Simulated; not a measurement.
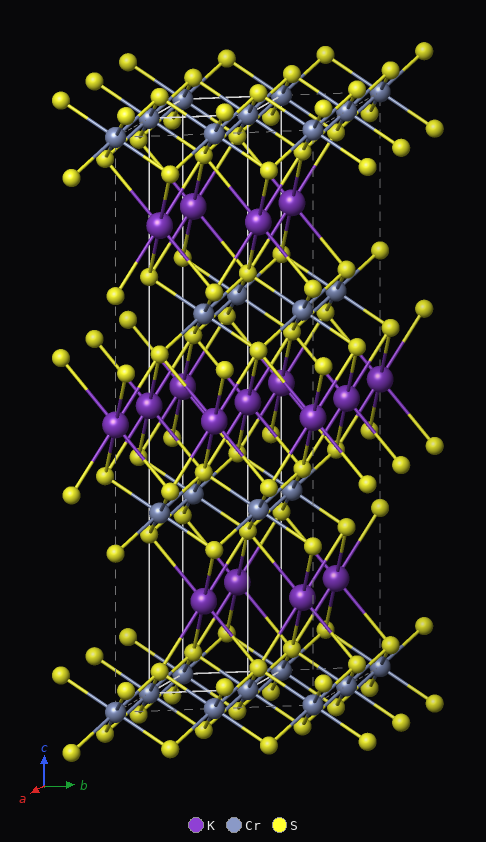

Shown here is a ball-and-stick view of the crystal, taken slightly off an axis. The drawing covers 2×2×1 cells, and the solid lines enclose one conventional unit cell. Some neighbours outside the box are added.

The composition is KCrS2.

What are the neighbours of S?

Three K and three Cr in a distorted octahedral arrangement.

What are the neighbours of K?

Each K has six S.

In how many dimensions do the bonds extend?

With all bonds counted the structure is a three-dimensional framework. Leaving out the bonds to K, what remains is CrS2 layers parallel to (001).

The initial geometry was a structure as deposited in the Crystallography Open Database. Earlier steps of the study may have refined or changed the cell and positions. It was run through an electronic-structure code as a DFT input.

Time and hardware: the run behind this (4 atoms in its input) took 6.5 min (wall time) on one thread (processor not recorded). The program was a development build.
